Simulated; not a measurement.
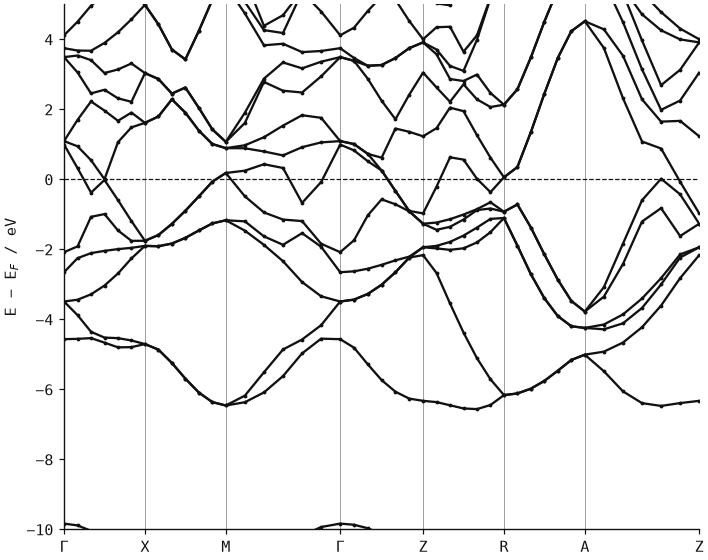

Describe the figure.

Band structure of InBi, space group P4/nmm (No. 129), 4 atoms in the cell (a = 4.959 Å, c = 4.840 Å (tetragonal axes)). Computed with an electronic-structure code: r2SCAN, all-electron LAPW, no spin polarisation, no spin-orbit coupling, 6×6×6 k mesh, Fermi-Dirac smearing of 0.05 eV. Energies are counted from the Fermi level. The path runs straight from each named point to the next. The path has few k points, so lines between them are rough.

A metal: bands cross the Fermi level along this path. At A the nearest levels lie 3.78 eV below and 4.52 eV above the Fermi level.

Spin-orbit coupling is left out, which matters for Bi and In. Bands are joined in order of energy, so crossings between the computed points show as kinks or gaps.

The r2SCAN band structure behind this (4 atoms in its input) took 48 s of wall time on 2 threads of Arm Neoverse V1, with a peak memory of 0.71 GiB. The host was shared, and the program was a development build.
